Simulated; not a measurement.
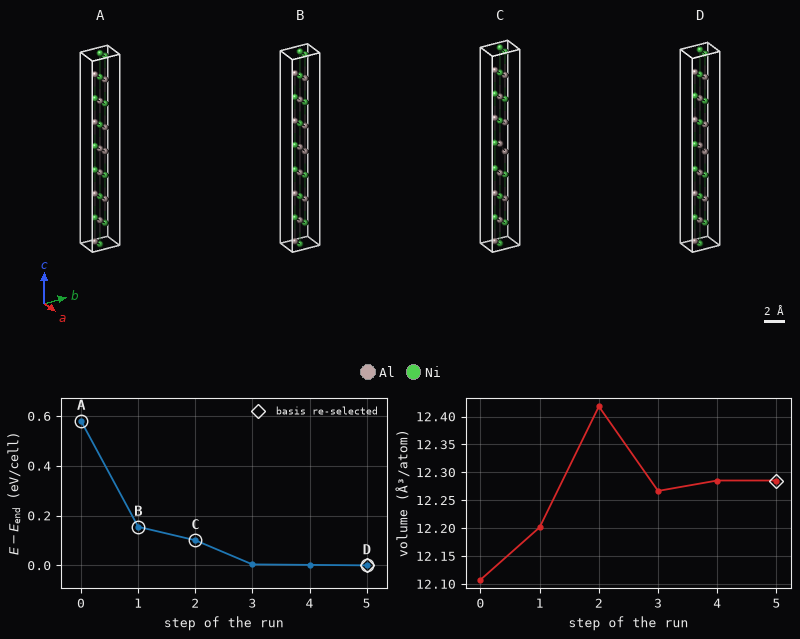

Frames of a relaxation of an interface cell of composition AlNi, marked on the history of the run. The picture is a ball-and-stick view of the cell of the calculation (origin shifted), seen slightly off an axis.

Case: antiphase boundary on (1 1 1), species swapped.

These are results of DFT PBE, scalar-relativistic, plane waves, PAW, not measurements.

Input file:
```yaml
crystal:
  lattice:
    - [4.0914379631, 0.0, 0.0]
    - [-2.0457189816, 3.5432892141, 0.0]
    - [0.0, 0.0, 20.0438706478]
  atoms:
    - { symbol: Al, position: [0.0, 0.0, 0.0] }
    - { symbol: Al, position: [0.6666666667, 0.3333333333, 0.0833333333] }
    - { symbol: Al, position: [0.3333333333, 0.6666666667, 0.1666666667] }
    - { symbol: Ni, position: [0.3333333333, 0.6666666667, 0.0416666667] }
    - { symbol: Ni, position: [0.0, 0.0, 0.125] }
    - { symbol: Ni, position: [0.6666666667, 0.3333333333, 0.2083333333] }
    - { symbol: Al, position: [0.0, 1.0, 0.25] }
    - { symbol: Al, position: [0.6666666667, 0.3333333333, 0.3333333333] }
    - { symbol: Al, position: [0.3333333333, 0.6666666667, 0.4166666667] }
    - { symbol: Ni, position: [0.3333333333, 0.6666666667, 0.2916666667] }
    - { symbol: Ni, position: [0.0, 0.0, 0.375] }
    - { symbol: Ni, position: [0.6666666667, 0.3333333333, 0.4583333333] }
    - { symbol: Ni, position: [0.0, 1.0, 0.5] }
    - { symbol: Ni, position: [0.6666666667, 0.3333333333, 0.5833333333] }
    - { symbol: Ni, position: [0.3333333333, 0.6666666667, 0.6666666667] }
    - { symbol: Al, position: [0.3333333333, 0.6666666667, 0.5416666667] }
    - { symbol: Al, position: [0.0, 0.0, 0.625] }
    - { symbol: Al, position: [0.6666666667, 0.3333333333, 0.7083333333] }
    - { symbol: Ni, position: [1.0, 0.0, 0.75] }
    - { symbol: Ni, position: [0.6666666667, 0.3333333333, 0.8333333333] }
    - { symbol: Ni, position: [0.3333333333, 0.6666666667, 0.9166666667] }
    - { symbol: Al, position: [0.3333333333, 0.6666666667, 0.7916666667] }
    - { symbol: Al, position: [0.0, 0.0, 0.875] }
    - { symbol: Al, position: [0.6666666667, 0.3333333333, 0.9583333333] }
basis:
  ecutwfc: 420
kpoints:
  mp_grid: { grid: [12, 12, 2] }
hamiltonian:
  xc: pbe
scf:
  occupations: { method: gaussian, width: 0.1 }
output:
  forces: true
  stress: true
  eigenvalues: true
  populations: true
  write_density: true
  write_potential: true
  elf: true
  volumetric_format: npy
relax:
  adjacent_minimum: "off"
  f_tol: 0.02
  max_steps: 45
  cell: { fix: [a, b, alpha, beta, gamma], stress_tol: 0.1 }
```

Run as
```bash
dft run input.yaml --threads 2 --pin off --max-ram 5120MiB --backend cpu --events-out ev --progress --plain --runs-dir out
```

> What happens along the run?

The largest moves relative to the cell, 0.19 Å, are those of Al1 and Al24. Al1 goes along +c. By element the largest moves are Al 0.19 Å, Ni 0.07 Å. The drawn cell changes as follows: a = b unchanged at 4.091 Å, c 20.044 → 20.338 Å (+1.5 %); the volume changes by +1.5 %. Among the contacts that change: Al1–Al23 2.505 → 2.865 Å, Al1–Al24 2.505 → 2.664 Å, Ni11–Ni13 2.505 → 2.612 Å, Ni4–Ni21 2.505 → 2.600 Å. Over 4 accepted moves (5 points after the start) the energy falls by 0.581 eV per cell of the calculation. Largest force component: 2 eV/Å at the start, 0.0054 eV/Å at the end. Pressure: 1.41 GPa at the start and −0.74 GPa at the end. The SCF was repeated once at an unchanged geometry on a basis and grid sized afresh for the cell, which shifted the energy by 1.9 meV per cell of the calculation at most. Cost: 12 min on 2 threads of AMD EPYC 7R43 64-Core Processor (Zen 3), with other jobs on the host, peak memory 1.6 GiB. Energy changes below include the shifts from bases selected anew. From step 0 to 1: Al atoms move most (0.08 Å), volume +0.8 %, energy −0.426 eV per cell of the calculation. From step 1 to 2: Al atoms move most (0.17 Å), volume +1.8 %, energy −54.1 meV per cell of the calculation. From step 2 to 5: Al atoms move most (0.10 Å), volume −1.1 %, energy −0.101 eV per cell of the calculation.

```tsv
step	E − E(0), meV/atom	largest force component, eV/Å	pressure, GPa	volume, Å³/atom	note
0	0.00	1.9691	1.41	12.107	
1	-17.74	0.9991	0.03	12.202	
2	-20.00	0.5131	-1.82	12.418	
3	-24.04	0.0669	-0.52	12.267	
4	-24.12	0.0055	-0.75	12.285	
5	-24.20	0.0054	-0.74	12.285	same geometry, new basis
```
